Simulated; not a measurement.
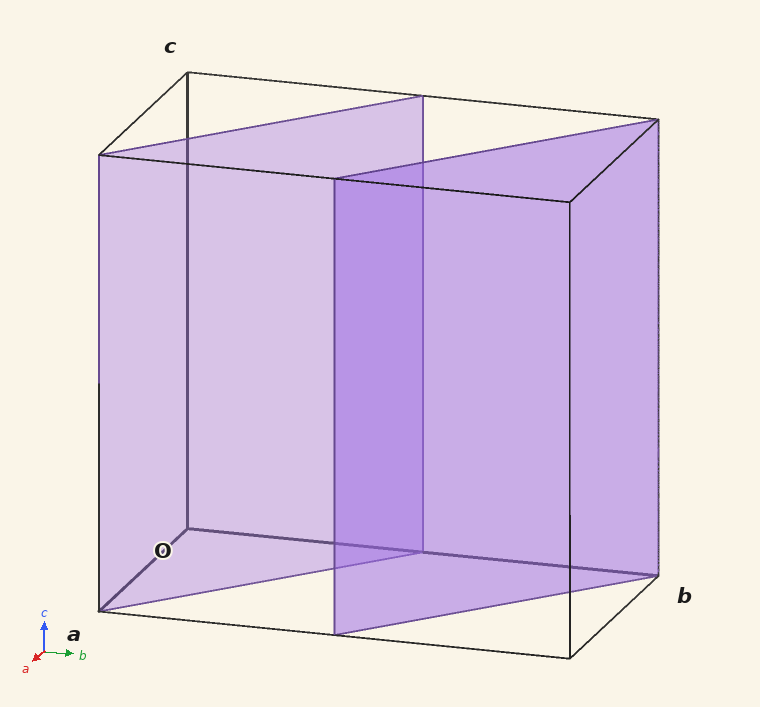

Crystal: Au, the geometry relaxed with the program, DFT r2SCAN, scalar-relativistic, plane waves, PAW. Every member of one family of equally spaced planes, hx + ky + lz = a whole number, that cuts the unit cell is shaded (one member passes through the origin O, touching the cell only at an edge or corner). All values are computed from the atomic coordinates in the standard setting (tolerance 0.002 Å).

a = 2.886 Å, b = 5.020 Å, c = 4.857 Å, α = 90.00°, β = 90.00°, γ = 90.00°.

**Index the planes.**

(1 2 0); the opposite sign names the same planes. The member next to the origin meets the axes a at 1, b at 1/2, c never.

**What is the spacing?**

d = 1.894 Å.

Cost: the r2SCAN cell relaxation behind this (2 atoms in its input) took 5.6 min of wall time on one thread (processor not recorded). The program was a development build.
